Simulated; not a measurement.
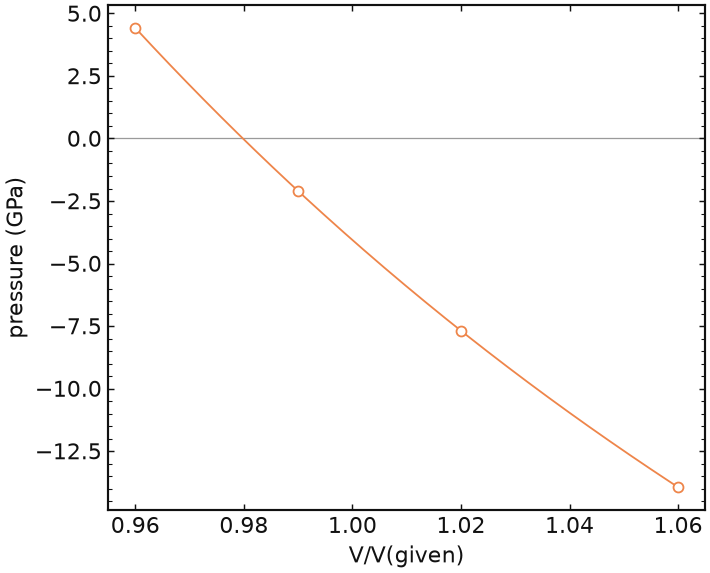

Plotted: pressure against V/V(given).

How it was computed, with an electronic-structure code: periodic Kohn-Sham DFT of a crystal at fixed atoms, scaled to the stated factor times the given cell; pressure positive in compression. Level: PBEsol.

> For which of these solids was it computed?
A. WC, P-6m2 (No. 187), 10.3 Å³/atom
B. Ta, Im-3m (No. 229), 18.0 Å³/atom
C. Cd, P6_3/mmc (No. 194), 21.6 Å³/atom

B, Ta: pressure from −13.9 GPa to 4.4 GPa. The others give: WC, pressure from −21.7 GPa to 27.8 GPa; Cd, pressure from −0.890 GPa to 2.528 GPa.

For Cd, limits of the calculation: PAW files made with PBE; field gradient without spin-orbit coupling on heavy atoms; no gap: field gradients move with the k mesh; the atomic fractions, and in a volume scan the shape, are frozen while scaling, which makes layered, chain and framework solids too stiff.

For Ta, limits of the calculation: PAW files made with PBE; no spin-orbit coupling on heavy atoms.

For WC, limits of the calculation: PAW files made with PBE; field gradient without spin-orbit coupling on heavy atoms; no gap: field gradients move with the k mesh; no spin-orbit coupling on heavy atoms; the atomic fractions, and in a volume scan the shape, are frozen while scaling, which makes layered, chain and framework solids too stiff.

Timing: 16 timed runs behind this needed 2.3 to 6.5 s of wall time each (median 3.4 s), on one thread of various Arm Neoverse and Intel Xeon processors. Launch command: `dft run input.yaml --threads 1 --pin off --max-ram 3072MiB --backend cpu --events-out ev --progress --plain --runs-dir out`. The hosts were shared, so the times are rough. The program was a development build.
